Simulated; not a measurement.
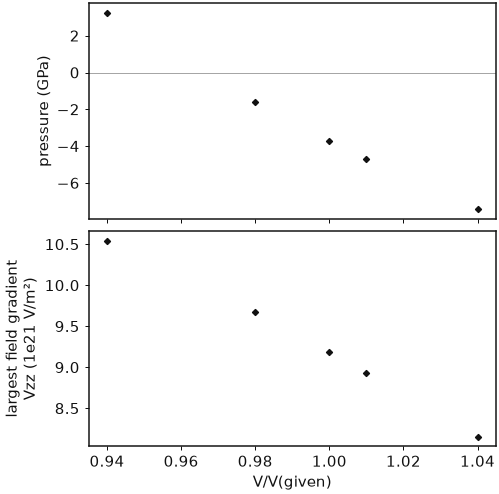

Plotted: pressure and largest field gradient Vzz against V/V(given) for Hf, space group P6_3/mmc (No. 194).

Cell as given: a = 3.197 Å, b = 3.197 Å, c = 5.058 Å, α = 90.00°, β = 90.00°, γ = 120.00°; 2 atoms.

Method: periodic Kohn-Sham DFT of a crystal at fixed atoms, scaled to the stated factor times the given cell; pressure positive in compression. Level: PBEsol.

```json
{"setting": "method", "value": "frozen-core PAW"}
{"setting": "relativity", "value": "scalar"}
{"setting": "k mesh", "value": "13×13×7"}
{"setting": "occupations", "value": "Fermi–Dirac"}
{"setting": "smearing width", "value": "0.05 eV"}
{"setting": "wave cutoff", "value": "420 eV"}
{"setting": "PAW set", "value": "soft_2"}
```

V(given) is 22.38 Å³/atom.

The numbers behind the figure:

```json
{"V/V(given)": "0.94", "pressure (GPa)": "3.2", "largest field gradient Vzz (1e21 V/m²)": "10.545"}
{"V/V(given)": "0.98", "pressure (GPa)": "-1.6", "largest field gradient Vzz (1e21 V/m²)": "9.669"}
{"V/V(given)": "1.00", "pressure (GPa)": "-3.7", "largest field gradient Vzz (1e21 V/m²)": "9.185"}
{"V/V(given)": "1.01", "pressure (GPa)": "-4.7", "largest field gradient Vzz (1e21 V/m²)": "8.933"}
{"V/V(given)": "1.04", "pressure (GPa)": "-7.4", "largest field gradient Vzz (1e21 V/m²)": "8.154"}
```

Note: PAW files made with PBE; field gradient without spin-orbit coupling on heavy atoms; no gap: field gradients move with the k mesh; no spin-orbit coupling on heavy atoms; the atomic fractions, and in a volume scan the shape, are frozen while scaling, which makes layered, chain and framework solids too stiff.

Cost: 5 timed runs behind this (inputs of 2 atoms) took 4.5 to 15 s of wall time each (median 5.7 s), on one thread of Intel Xeon Platinum 8488C (Sapphire Rapids). Launch command: `dft run input.yaml --threads 1 --pin off --max-ram 3072MiB --backend cpu --events-out ev --progress --plain --runs-dir out`. The hosts were shared, so the times are rough. The program was a development build.
